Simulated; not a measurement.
# HfO$_{2}$: what the fields show

```yaml
crystal:
  lattice:
    - [2.48031, -2.48031, 0.00000]
    - [2.48031, 2.48031, 0.00000]
    - [0.00000, 0.00000, 5.46314]
  atoms:
    - { symbol: Hf, position: [0.00000, 0.00000, 0.00000] }
    - { symbol: Hf, position: [0.50000, 0.50000, 0.50000] }
    - { symbol: O, position: [0.00000, 0.50000, 0.25000] }
    - { symbol: O, position: [0.50000, 0.00000, 0.75000] }
    - { symbol: O, position: [0.50000, 0.00000, 0.25000] }
    - { symbol: O, position: [0.00000, 0.50000, 0.75000] }
```

Space group I4/mmm; computed pressure about −11 GPa in this cell.

Theory: DFT PBEsol, scalar-relativistic, plane waves, PAW.

In a PAW calculation such maps are meaningful between the atoms, not at the nuclei.

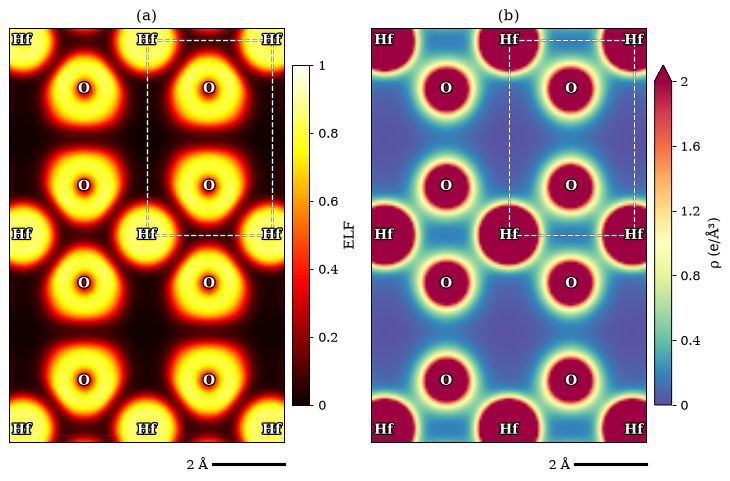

Figure 1. (a) ELF; (b) valence pseudo-density on the (100) plane of the conventional cell.

Read the bonding off the picture.

Answer.
- Atoms in the plane: Hf and O.
- Hf–O (2.22 Å): ρ at the midpoint is about 0.54 e/Å³; the ELF peaks at about 0.85 in the valence shell of O, 0.6 Å from its nucleus, and drops to about 0.15 between the two atoms; no localised pair shows between them.
- Between the atoms the lowest density in this plane is 0.02 e/Å³.
- The features right at Hf lie inside the PAW spheres, where the map follows smoothed inner orbitals and isn't to be read closely.

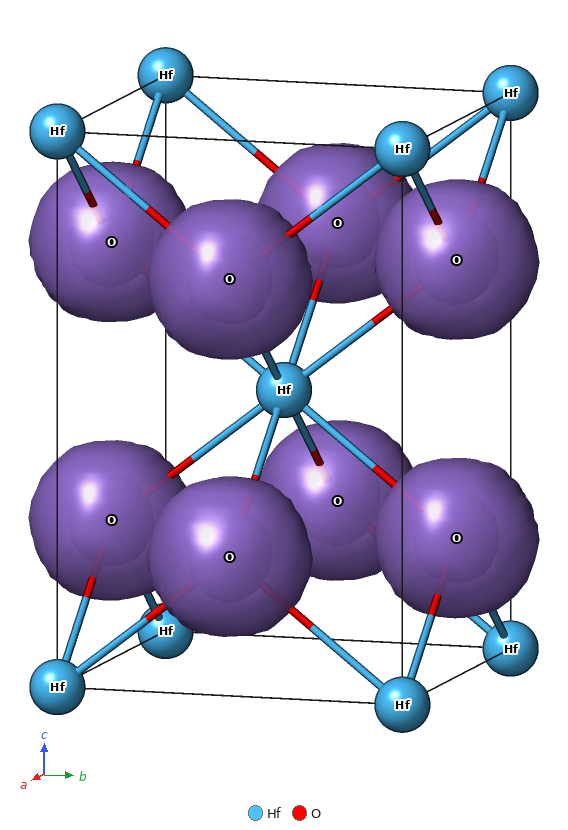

Figure 2. Isosurface of the electron localisation function at 0.75 (purple), seen slightly off an axis. Core shells and regions of very low density are left out. Sticks mark near contacts.

Identify the bonds, lone pairs and shells in this picture.

Answer. The ELF exceeds this value in four regions wrapped around O (the valence shell of each), counted in one cell of 6 atoms. Any copies at cell faces, edges or corners count once.

Does the calculation give a band gap?

Answer. It is gapped, with a Kohn–Sham gap of 2.4 eV on the k-point mesh, an upper bound to the gap of this method.

Timing: the PBEsol single point behind this (3 atoms in its input) took 1.5 s on one thread of AMD EPYC 9R45 (Zen 5), with a peak memory of 0.39 GiB. Command: `dft run input.yaml --threads 1 --pin off --max-ram 2048MiB --backend cpu --events-out ev --progress --plain --runs-dir out`. The host was shared with other jobs. The program was a development build.
